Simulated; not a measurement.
# Run report: C$_{7}$H$_{2}$, geometry relaxation (part 3 of 3)

The same run, continued: C$_{7}$H$_{2}$ (slab, 36 atoms in the cell); DFT, PBE, plane waves, PAW, no spin polarisation; cutoff 420 eV, 5×5×1 k-mesh, Gaussian smearing of 0.05 eV. The structure derives from an entry of the Crystallography Open Database. Some settings of this run were made unusual or wrong on purpose. The input holds or restrains some coordinates.

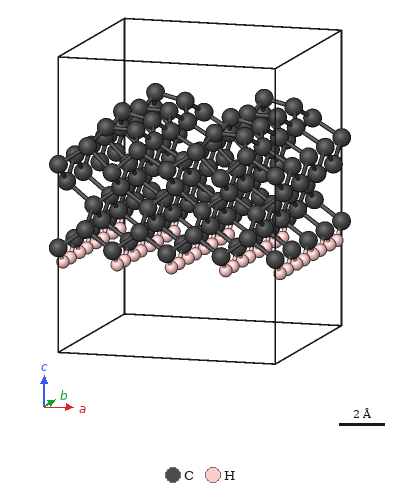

The geometry at step 3 of the log (ball-and-stick view of the 2 × 2 repeat of the cell, with the vacuum cut short, seen slightly off an axis).

### Output, continued
```
--- Relaxed structure (4 steps of the walk, 4 accepted, 0 SCFs on fresh bases) ---
  F+E_penalty+E_count = -7134.60095178 eV   max|allowed force component| = 2.062e-2 eV/Å
  atoms:
    - { symbol: C, position: [0.5, 0.5, 0.24668610490000004] }
    - { symbol: C, position: [0.5, 0.0, 0.24668610490000004] }
    - { symbol: C, position: [0.0, 0.5, 0.24668610490000004] }
    - { symbol: C, position: [0.0, 0.0, 0.24668610490000004] }
    - { symbol: C, position: [0.75, 0.5, 0.294028991] }
    - { symbol: C, position: [0.75, 0.0, 0.294028991] }
    - { symbol: C, position: [0.25, 0.5, 0.294028991] }
    - { symbol: C, position: [0.25, 0.0, 0.294028991] }
    - { symbol: C, position: [0.75, 0.75, 0.3413718772] }
    - { symbol: C, position: [0.75, 0.25, 0.3413718772] }
    - { symbol: C, position: [0.25, 0.75, 0.3413718772] }
    - { symbol: C, position: [0.25, 0.25, 0.3413718772] }
    - { symbol: C, position: [0.0018797818789376322, 0.75, 0.39477297681904083] }
    - { symbol: C, position: [0.0024288801393851996, 0.25, 0.39501467910868004] }
    - { symbol: C, position: [0.499020197914632, 0.75, 0.38751540547697355] }
    - { symbol: C, position: [0.49889506087804064, 0.25, 0.3882527230985036] }
    - { symbol: C, position: [0.0025824888434107947, -0.001720408673712613, 0.446957953008136] }
    - { symbol: C, position: [0.0025824888434107947, 0.5017204086737126, 0.446957953008136] }
    - { symbol: C, position: [0.49684216527983377, -0.0038600214463161376, 0.43427605082358933] }
    - { symbol: C, position: [0.49684216527983377, 0.5038600214463161, 0.43427605082358933] }
    - { symbol: C, position: [0.27191315754385, -0.002712681107774209, 0.4939872201320821] }
    - { symbol: C, position: [0.27191315754385, 0.5027126811077742, 0.4939872201320821] }
    - { symbol: C, position: [0.734049942661712, -0.0012472176182834523, 0.49004358257014036] }
    - { symbol: C, position: [0.734049942661712, 0.5012472176182835, 0.49004358257014036] }
    - { symbol: C, position: [0.3656536088916789, 0.25, 0.5293042088] }
    - { symbol: C, position: [0.36382971728506935, 0.75, 0.544044698] }
    - { symbol: C, position: [0.6400581975554742, 0.25, 0.525681112941636] }
    - { symbol: C, position: [0.6366327749987754, 0.75, 0.5267254975467021] }
    - { symbol: H, position: [0.5, 0.642297379, 0.2067119476] }
    - { symbol: H, position: [0.5, 0.357702621, 0.2067119476] }
    - { symbol: H, position: [0.5, 0.142297379, 0.2067119476] }
    - { symbol: H, position: [0.5, -0.142297379, 0.2067119476] }
    - { symbol: H, position: [0.0, 0.3577812996, 0.2066501452] }
    - { symbol: H, position: [0.0, 0.6422187004, 0.2066501452] }
    - { symbol: H, position: [0.0, -0.1422187004, 0.2066501452] }
    - { symbol: H, position: [0.0, 0.1422187004, 0.2066501452] }
```

### Trajectory as extended XYZ (Å, eV, eV/Å), 4 frames, from step=1 to step=4
```
36
Lattice="5.0508 0.0000 0.0000 0.0000 5.0508 0.0000 0.0000 0.0000 18.8596" Properties=species:S:1:pos:R:3:forces:R:3 step=1 energy=-7134.52830
C     2.5254    2.5254    4.6524   -0.0066  -0.0049   1.8310
C     2.5254    0.0000    4.6524   -0.0066   0.0049   1.8310
C     0.0000    2.5254    4.6524    0.0072  -0.0130   1.6662
C     0.0000    0.0000    4.6524    0.0072   0.0130   1.6662
C     3.7881    2.5254    5.5453    0.5592   0.0003  -1.3799
C     3.7881    0.0000    5.5453    0.5592  -0.0003  -1.3799
C     1.2627    2.5254    5.5453   -0.5497  -0.0029  -1.4237
C     1.2627    0.0000    5.5453   -0.5497   0.0029  -1.4237
C     3.7881    3.7881    6.4381    0.5596   0.0000   0.6182
C     3.7881    1.2627    6.4381    0.4406   0.0000   1.0435
C     1.2627    3.7881    6.4381   -0.6022   0.0000   0.5255
C     1.2627    1.2627    6.4381   -0.4125   0.0000   0.8944
C     0.0050    3.7881    7.4312    0.0320   0.0000   0.0135
C     0.0099    1.2627    7.4392   -0.0014   0.0000  -0.0113
C     2.5220    3.7881    7.2905    0.0669   0.0000   0.1167
C     2.5222    1.2627    7.3105   -0.0229   0.0000   0.0491
C     0.0087   -0.0136    8.4079    0.0403   0.1234   0.1097
C     0.0087    2.5390    8.4079    0.0403  -0.1234   0.1097
C     2.5132   -0.0298    8.1659   -0.2185   0.4355   0.3555
C     2.5132    2.5552    8.1659   -0.2185  -0.4355   0.3555
C     1.3650   -0.0231    9.2724    0.4656   0.4755   0.9539
C     1.3650    2.5485    9.2724    0.4656  -0.4755   0.9539
C     3.7049   -0.0095    9.2202    0.0257   0.0024   0.0615
C     3.7049    2.5349    9.2202    0.0257  -0.0024   0.0615
C     1.8482    1.2627    9.9825   -0.4733   0.0000  -2.3431
C     1.8319    3.7881   10.2605   -0.1064   0.0000  -5.5237
C     3.2300    1.2627    9.8822   -0.0605   0.0000   0.1346
C     3.2095    3.7881    9.9147   -0.0723   0.0000   0.0467
H     2.5254    3.2441    3.8985    0.0018   0.0033   0.0082
H     2.5254    1.8067    3.8985    0.0006  -0.0029   0.0086
H     2.5254    0.7187    3.8985    0.0006   0.0029   0.0086
H     2.5254   -0.7187    3.8985    0.0018  -0.0033   0.0082
H     0.0000    1.8071    3.8973    0.0003   0.0004   0.0122
H     0.0000    3.2437    3.8973    0.0000   0.0020   0.0140
H     0.0000   -0.7183    3.8973    0.0000  -0.0020   0.0140
H     0.0000    0.7183    3.8973    0.0003  -0.0004   0.0122
36
Lattice="5.0508 0.0000 0.0000 0.0000 5.0508 0.0000 0.0000 0.0000 18.8596" Properties=species:S:1:pos:R:3:forces:R:3 step=2 energy=-7134.59030
C     2.5254    2.5254    4.6524   -0.0093  -0.0046   1.8342
C     2.5254    0.0000    4.6524   -0.0093   0.0046   1.8342
C     0.0000    2.5254    4.6524    0.0094  -0.0123   1.6713
C     0.0000    0.0000    4.6524    0.0094   0.0123   1.6713
C     3.7881    2.5254    5.5453    0.5386   0.0067  -1.3133
C     3.7881    0.0000    5.5453    0.5386  -0.0067  -1.3133
C     1.2627    2.5254    5.5453   -0.5344   0.0050  -1.3660
C     1.2627    0.0000    5.5453   -0.5344  -0.0050  -1.3660
C     3.7881    3.7881    6.4381    0.4832   0.0000   0.9770
C     3.7881    1.2627    6.4381    0.4021   0.0000   1.2560
C     1.2627    3.7881    6.4381   -0.5168   0.0000   0.8141
C     1.2627    1.2627    6.4381   -0.3981   0.0000   1.0413
C     0.0067    3.7881    7.4408    0.0715   0.0000  -0.0008
C     0.0107    1.2627    7.4448    0.0348   0.0000   0.0433
C     2.5214    3.7881    7.3049   -0.0461   0.0000  -0.0304
C     2.5209    1.2627    7.3172   -0.0588   0.0000   0.0955
C     0.0127   -0.0099    8.4230   -0.1054   0.0363  -0.0202
C     0.0127    2.5353    8.4230   -0.1054  -0.0363  -0.0202
C     2.5077   -0.0226    8.1846    0.0141   0.1324  -0.0098
C     2.5077    2.5480    8.1846    0.0141  -0.1324  -0.0098
C     1.3665   -0.0158    9.2992    0.2517   0.1350   0.4047
C     1.3665    2.5412    9.2992    0.2517  -0.1350   0.4047
C     3.7061   -0.0071    9.2351   -0.0424  -0.0122   0.0232
C     3.7061    2.5325    9.2351   -0.0424   0.0122   0.0232
C     1.8452    1.2627    9.9825   -0.2380   0.0000  -1.6918
C     1.8310    3.7881   10.2605   -0.0128   0.0000  -5.2025
C     3.2281    1.2627    9.9007    0.0469   0.0000   0.1051
C     3.2096    3.7881    9.9257   -0.0160   0.0000   0.0551
H     2.5254    3.2441    3.8985    0.0025   0.0037   0.0085
H     2.5254    1.8067    3.8985    0.0015  -0.0035   0.0081
H     2.5254    0.7187    3.8985    0.0015   0.0035   0.0081
H     2.5254   -0.7187    3.8985    0.0025  -0.0037   0.0085
H     0.0000    1.8071    3.8973   -0.0011   0.0000   0.0123
H     0.0000    3.2437    3.8973   -0.0009   0.0019   0.0148
H     0.0000   -0.7183    3.8973   -0.0009  -0.0019   0.0148
H     0.0000    0.7183    3.8973   -0.0011   0.0000   0.0123
36
Lattice="5.0508 0.0000 0.0000 0.0000 5.0508 0.0000 0.0000 0.0000 18.8596" Properties=species:S:1:pos:R:3:forces:R:3 step=3 energy=-7134.60050
C     2.5254    2.5254    4.6524   -0.0100  -0.0046   1.8351
C     2.5254    0.0000    4.6524   -0.0100   0.0046   1.8351
C     0.0000    2.5254    4.6524    0.0096  -0.0137   1.6730
C     0.0000    0.0000    4.6524    0.0096   0.0137   1.6730
C     3.7881    2.5254    5.5453    0.5369   0.0065  -1.2821
C     3.7881    0.0000    5.5453    0.5369  -0.0065  -1.2821
C     1.2627    2.5254    5.5453   -0.5324   0.0041  -1.3408
C     1.2627    0.0000    5.5453   -0.5324  -0.0041  -1.3408
C     3.7881    3.7881    6.4381    0.4749   0.0000   1.0859
C     3.7881    1.2627    6.4381    0.3892   0.0000   1.3565
C     1.2627    3.7881    6.4381   -0.4911   0.0000   0.9163
C     1.2627    1.2627    6.4381   -0.3931   0.0000   1.1381
C     0.0093    3.7881    7.4454    0.0032   0.0000   0.0171
C     0.0119    1.2627    7.4496    0.0073   0.0000   0.0328
C     2.5205    3.7881    7.3084   -0.0076   0.0000   0.0006
C     2.5199    1.2627    7.3214   -0.0028   0.0000   0.0428
C     0.0131   -0.0087    8.4307   -0.0453   0.0059  -0.0493
C     0.0131    2.5341    8.4307   -0.0453  -0.0059  -0.0493
C     2.5089   -0.0197    8.1904    0.0284   0.0090  -0.0320
C     2.5089    2.5451    8.1904    0.0284  -0.0090  -0.0320
C     1.3727   -0.0133    9.3140   -0.0090  -0.0266   0.0633
C     1.3727    2.5387    9.3140   -0.0090   0.0266   0.0633
C     3.7065   -0.0062    9.2436   -0.0012  -0.0047  -0.0248
C     3.7065    2.5316    9.2436   -0.0012   0.0047  -0.0248
C     1.8447    1.2627    9.9825   -0.0050   0.0000  -1.3507
C     1.8350    3.7881   10.2605    0.0141   0.0000  -5.0289
C     3.2298    1.2627    9.9145    0.0487   0.0000   0.0084
C     3.2133    3.7881    9.9344    0.0046   0.0000   0.0083
H     2.5254    3.2441    3.8985    0.0025   0.0039   0.0086
H     2.5254    1.8067    3.8985    0.0013  -0.0038   0.0080
H     2.5254    0.7187    3.8985    0.0013   0.0038   0.0080
H     2.5254   -0.7187    3.8985    0.0025  -0.0039   0.0086
H     0.0000    1.8071    3.8973   -0.0011  -0.0001   0.0122
H     0.0000    3.2437    3.8973   -0.0008   0.0019   0.0153
H     0.0000   -0.7183    3.8973   -0.0008  -0.0019   0.0153
H     0.0000    0.7183    3.8973   -0.0011   0.0001   0.0122
36
Lattice="5.0508 0.0000 0.0000 0.0000 5.0508 0.0000 0.0000 0.0000 18.8596" Properties=species:S:1:pos:R:3:forces:R:3 step=4 energy=-7134.60095
C     2.5254    2.5254    4.6524   -0.0102  -0.0048   1.8349
C     2.5254    0.0000    4.6524   -0.0102   0.0048   1.8349
C     0.0000    2.5254    4.6524    0.0098  -0.0142   1.6730
C     0.0000    0.0000    4.6524    0.0098   0.0142   1.6730
C     3.7881    2.5254    5.5453    0.5358   0.0058  -1.2802
C     3.7881    0.0000    5.5453    0.5358  -0.0058  -1.2802
C     1.2627    2.5254    5.5453   -0.5305   0.0034  -1.3392
C     1.2627    0.0000    5.5453   -0.5305  -0.0034  -1.3392
C     3.7881    3.7881    6.4381    0.4744   0.0000   1.0803
C     3.7881    1.2627    6.4381    0.3877   0.0000   1.3617
C     1.2627    3.7881    6.4381   -0.4891   0.0000   0.9117
C     1.2627    1.2627    6.4381   -0.3874   0.0000   1.1448
C     0.0095    3.7881    7.4453    0.0089   0.0000   0.0035
C     0.0123    1.2627    7.4498    0.0106   0.0000   0.0087
C     2.5205    3.7881    7.3084   -0.0067   0.0000  -0.0015
C     2.5198    1.2627    7.3223   -0.0041   0.0000   0.0037
C     0.0130   -0.0087    8.4295   -0.0206  -0.0006  -0.0078
C     0.0130    2.5341    8.4295   -0.0206   0.0006  -0.0078
C     2.5095   -0.0195    8.1903    0.0130  -0.0035  -0.0127
C     2.5095    2.5449    8.1903    0.0130   0.0035  -0.0127
C     1.3734   -0.0137    9.3164    0.0051  -0.0109   0.0054
C     1.3734    2.5391    9.3164    0.0051   0.0109   0.0054
C     3.7076   -0.0063    9.2420   -0.0061   0.0007  -0.0064
C     3.7076    2.5317    9.2420   -0.0061  -0.0007  -0.0064
C     1.8469    1.2627    9.9825    0.0105   0.0000  -1.3333
C     1.8376    3.7881   10.2605   -0.0053   0.0000  -5.0146
C     3.2328    1.2627    9.9141    0.0017   0.0000   0.0069
C     3.2155    3.7881    9.9338    0.0021   0.0000   0.0061
H     2.5254    3.2441    3.8985    0.0025   0.0038   0.0086
H     2.5254    1.8067    3.8985    0.0014  -0.0038   0.0080
H     2.5254    0.7187    3.8985    0.0014   0.0038   0.0080
H     2.5254   -0.7187    3.8985    0.0025  -0.0038   0.0086
H     0.0000    1.8071    3.8973   -0.0012  -0.0001   0.0121
H     0.0000    3.2437    3.8973   -0.0008   0.0019   0.0154
H     0.0000   -0.7183    3.8973   -0.0008  -0.0019   0.0154
H     0.0000    0.7183    3.8973   -0.0012   0.0001   0.0121
```

Run time: the run behind this (36 atoms in its input) took 20 s (wall time) on 4 threads of AMD EPYC 9R45 (Zen 5), with a peak memory of 1.3 GiB. Command: `dft run input.yaml --threads 4 --pin off --max-ram 12288MiB --backend cpu --events-out ev --progress --plain --runs-dir out`. The host was shared, and the program was a development build.
